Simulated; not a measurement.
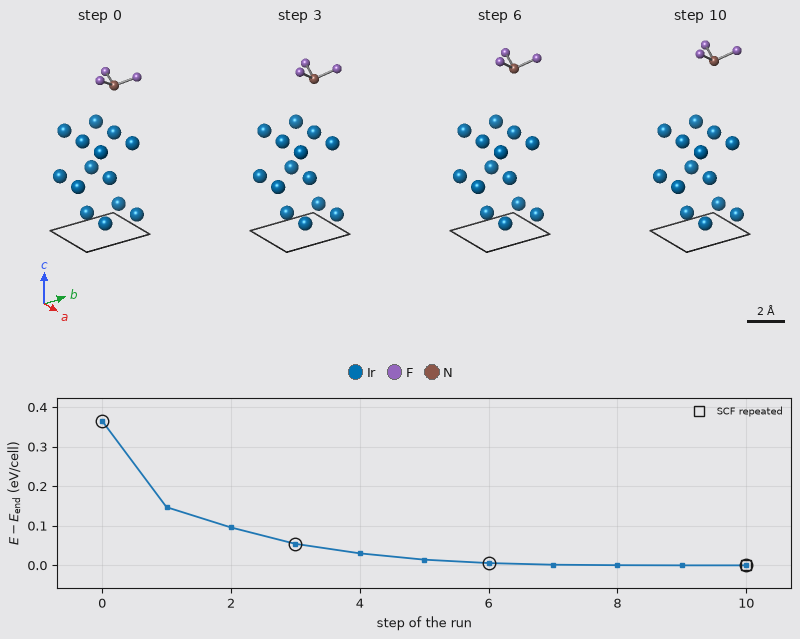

Frames of a constrained relaxation of a slab of composition Ir12NF3 (cut from the Fm-3m phase), marked on the history of the run. A ball-and-stick model of the cell of the calculation, outlined in the plane, without the vacuum (origin shifted), seen slightly off an axis.

Case: 1 NF3 a cell, flat, over a top Ir site. The slab is the (1 1 1) face of Ir with NF3 on it. 4 atoms are held fixed.

These are results of DFT PBE, scalar-relativistic, plane waves, PAW, not measurements. (plane-wave cutoff 420 eV; k-point mesh 4 × 4 × 1; occupations gaussian; smearing width 0.1 eV; no spin polarisation; dipole correction; atoms relaxed in a fixed cell; force threshold 0.04 eV/Å; at most 100 steps)

> What happens along the run?

The largest moves, 1.48 Å, are those of F atoms. By element the largest moves are F 1.48 Å, N 1.37 Å. Ir stays in place. The cell stays as it was. Some distances before and after: F–N 1.351 → 1.398 Å. Bond angles that change, for instance: F–N–F 106.7° → 101.8°. The energy falls by 0.365 eV per cell of the calculation in 9 accepted moves (10 points after the start). The largest force component goes from 3.8 to 0.022 eV/Å. 1 step only repeated the SCF at the same geometry. From step 0 to 3: F atoms move most (0.47 Å), energy −0.311 eV per cell of the calculation. From step 3 to 6: F and N atoms move most (0.59 Å), energy −48.7 meV per cell of the calculation. From step 6 to 10: F and N atoms move most (0.43 Å), energy −5.8 meV per cell of the calculation.

```json
{"step": "0", "E − E(0), meV/atom": "0.00", "largest force component, eV/Å": "3.8262", "note": ""}
{"step": "1", "E − E(0), meV/atom": "-13.64", "largest force component, eV/Å": "0.7869", "note": ""}
{"step": "2", "E − E(0), meV/atom": "-16.85", "largest force component, eV/Å": "0.3281", "note": ""}
{"step": "3", "E − E(0), meV/atom": "-19.44", "largest force component, eV/Å": "0.0830", "note": ""}
{"step": "4", "E − E(0), meV/atom": "-20.94", "largest force component, eV/Å": "0.1043", "note": ""}
{"step": "5", "E − E(0), meV/atom": "-21.94", "largest force component, eV/Å": "0.0294", "note": ""}
{"step": "6", "E − E(0), meV/atom": "-22.48", "largest force component, eV/Å": "0.0251", "note": ""}
{"step": "7", "E − E(0), meV/atom": "-22.74", "largest force component, eV/Å": "0.0449", "note": ""}
{"step": "8", "E − E(0), meV/atom": "-22.81", "largest force component, eV/Å": "0.0437", "note": ""}
{"step": "9", "E − E(0), meV/atom": "-22.84", "largest force component, eV/Å": "0.0228", "note": ""}
{"step": "10", "E − E(0), meV/atom": "-22.84", "largest force component, eV/Å": "0.0223", "note": "same geometry, SCF repeated"}
```

Limits of the set-up: the periodic images lie only 5.5 Å apart, so the values are limited by the cell's size.

The PBE relaxation behind this (16 atoms in its input) took 5.6 min of wall time on 4 threads of Arm Neoverse V1, with a peak memory of 2 GiB. Command: `dft run input.yaml --threads 4 --pin off --max-ram 10240MiB --backend cpu --events-out ev --progress --plain --runs-dir out`. The host was shared with other jobs. The program was a development build.
